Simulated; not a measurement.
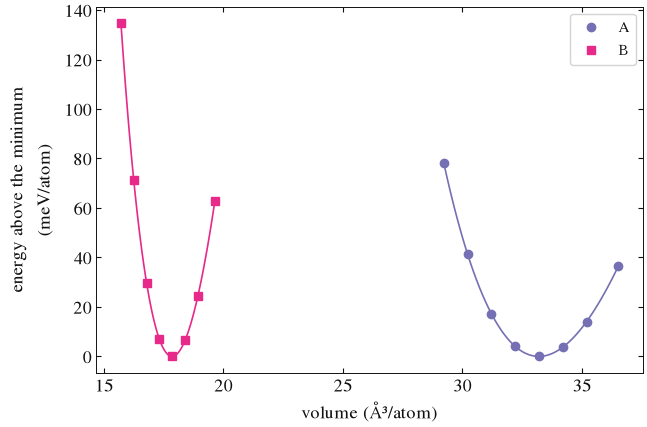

The figure compares two calculations of the energy above the minimum against volume, each curve from its own zero. The first is for BaS, space group Fm-3m (No. 225).

The cell holds 2 atoms.

Method: third-order Birch-Murnaghan fit to density functional energies at scaled volumes of the given relaxed cell, shape and atoms relaxed at each volume (as far as symmetry leaves them free); energies count from the fitted minimum; plane waves with PAW datasets, Γ-centred k mesh. Level: PBE, no spin polarisation.

wave cutoff 420 eV; k mesh 8×8×8; occupations Gaussian; smearing width 0.02 eV.

In the second, Ba is replaced by Zr on all its sites, which gives ZrS in the same structure. The second calculation uses k mesh 14×14×14 and smearing width 0.1 eV.

Q: Which of A and B is the second calculation, and what did the change do?

A: B. The equilibrium volume falls from 33.21 to 17.86 Å³/atom (−46 %) and the bulk modulus rises from 41.7 to 133.5 GPa (+220 %).

V0 and the bulk modulus come from third-order Birch–Murnaghan fits.

Wall time of the runs with 2 atoms in the input, where recorded: PBE single point (14 runs), 1.4 to 2.9 s each; PBE cell relaxation (2 runs), 6.4 to 16 s each. They ran on one thread of various AMD EPYC and Arm Neoverse processors. This isn't a like-for-like benchmark. The hosts were shared with other jobs. The program was a development build.
